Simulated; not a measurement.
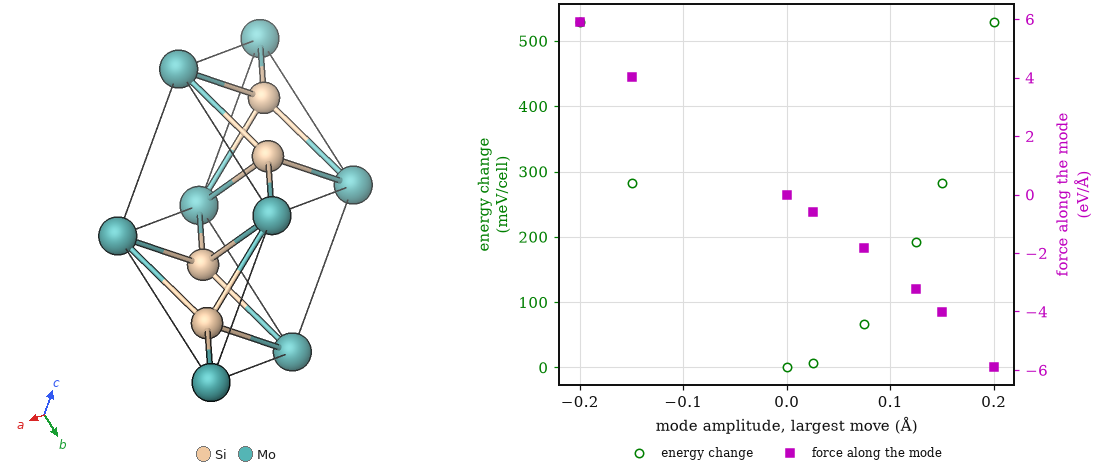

The plot gives the computed energy change and force along the mode against mode amplitude for Si₂Mo, space group I4/mmm (No. 139). The cell is drawn beside the plot.

The given structure:
```yaml
crystal:
  lattice:
    - [-1.60842, 1.60842, 3.93651]
    - [1.60842, -1.60842, 3.93651]
    - [1.60842, 1.60842, -3.93651]
  atoms:
    - { symbol: Si, position: [0.33510, 0.33510, 0.00000] }
    - { symbol: Si, position: [0.66490, 0.66490, 0.00000] }
    - { symbol: Mo, position: [0.00000, 0.00000, 0.00000] }
```

Displacement pattern for amplitude 1 (x, y, z for each atom, in the order of the cell):
| atom | x | y | z |
| --- | --- | --- | --- |
| Si1 | 0.71 | 0.71 | 0.00 |
| Si2 | 0.71 | 0.71 | 0.00 |
| Mo3 | −0.41 | −0.41 | 0.00 |

Calculation: a normal mode of the cell frozen into a crystal at growing amplitude, by plane-wave density functional theory with PAW datasets, free energies less that of the undisturbed cell; scalar-relativistic. Level: PBE, no spin polarisation.

wave cutoff 420 eV; k mesh 20×20×20; occupations Gaussian; smearing width 0.15 eV; k shift (0, 0, 0) (mesh steps); start relaxed.

The points at mode amplitude −0.15, −0.05, 0.1 and 0.2 follow from computed ones by symmetry.

The points at mode amplitude −0.100 Å, −0.050 Å, 0.050 Å, 0.100 Å and 0.175 Å are left out of the plot. What values does the calculation give there?

```csv
"mode amplitude, largest move (Å)",energy change (meV/cell),force along the mode (eV/Å)
-0.100,120.5,2.5
-0.050,29.4,1.2
0.050,29.4,-1.2
0.100,120.5,-2.5
0.175,394.3,-4.9
```

Cost: 9 of the runs behind this (PBE single point; inputs of 3 atoms) took 17 to 47 s of wall time each (median 34 s), on 1 to 2 threads of Arm Neoverse V1 or Arm Neoverse V2. Launch command of the longest: `dft run input.yaml --threads 2 --pin off --max-ram 5120MiB --backend cpu --events-out ev --progress --plain --runs-dir out`. The hosts were shared, so the times are rough. The program was a development build.
